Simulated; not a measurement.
**SnSe: density, localisation and related maps**

Input file:

```
crystal:
  lattice:
    - [0.0, 0.0, -3.0006897804]
    - [-5.7746157959, 0.0, 0.0]
    - [0.0, 11.9066617747, -0.6001379561]
  atoms:
    - { symbol: Sn, position: [-0.0235573239, 0.5, 0.1183265645] }
    - { symbol: Sn, position: [-0.0762266981, 0.5, 0.3816734355] }
    - { symbol: Sn, position: [0.8762266981, 0.0, 0.6183265645] }
    - { symbol: Sn, position: [0.8235573239, 0.0, 0.8816734355] }
    - { symbol: Se, position: [-0.1782943516, 0.5, 0.8916504005] }
    - { symbol: Se, position: [-0.1216341914, 0.5, 0.6083495995] }
    - { symbol: Se, position: [0.9216341914, 0.0, 0.3916504005] }
    - { symbol: Se, position: [0.9782943516, 0.0, 0.1083495995] }
basis:
  ecutwfc: 420
kpoints:
  mp_grid: { grid: [13, 7, 4] }
hamiltonian:
  xc: pbesol
scf:
  occupations: { method: gaussian, width: 0.15 }
output:
  forces: true
  stress: true
  eigenvalues: true
  write_density: true
  write_potential: true
  elf: true
  volumetric_format: npy
```

Run with:

```sh
dft run input.yaml --threads 2 --pin off --max-ram 5120MiB --backend cpu --events-out ev --progress --plain --runs-dir out
```

Below, planes, directions and counts refer to the conventional cell (a = 3.00 Å, b = 5.77 Å, c = 11.92 Å, α = 90.00°, β = 92.89°, γ = 90.00°).

Space group P2₁/m; a cell that goes back to a database of computed crystals (as listed there, or changed since), not necessarily the ambient phase.

Computed with DFT PBEsol, scalar-relativistic, plane waves, PAW.

Core electrons are frozen (PAW), and the valence fields are smoothed inside the atomic spheres.

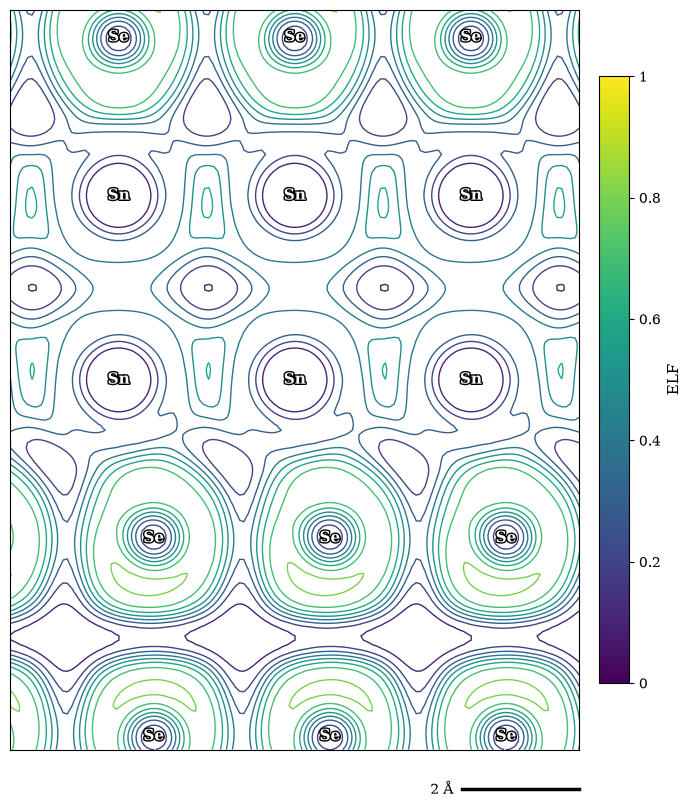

Figure 1. ELF on the (010) plane of the conventional cell.

What does the map show?

- The section cuts through Sn and Se sites.
- Sn–Se (2.70 Å): the ELF is about 0.55 at the midpoint.
- Sn–Se (2.76 Å): the ELF is about 0.55 at the midpoint.
- The ELF also peaks beside Se, away from the bonds: lone-pair regions.

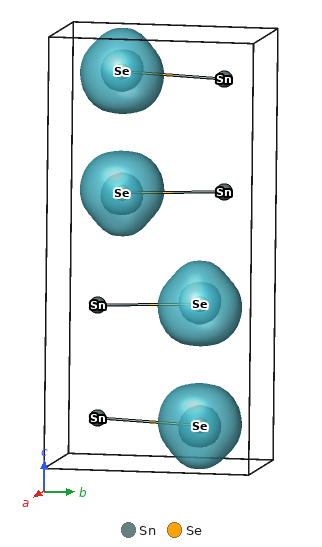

Figure 2. Isosurface of the ELF at 0.7 (cyan), seen slightly off an axis. Only the valence region is drawn (cores and ρ < 0.01 e/Å³ removed). Sticks mark near contacts.

Where are the electrons localised?

The ELF exceeds this value in four regions wrapped around Se (the valence shell of each), counted in one cell of 8 atoms. Regions shared between cells count once.

Does the calculation give a band gap?

It is gapless in this calculation (a metal or semimetal).

Timing: the PBEsol single point behind this (8 atoms in its input) took 49 s on 2 threads of Arm Neoverse V2, with a peak memory of 1.2 GiB. The host was shared, and the program was a development build.
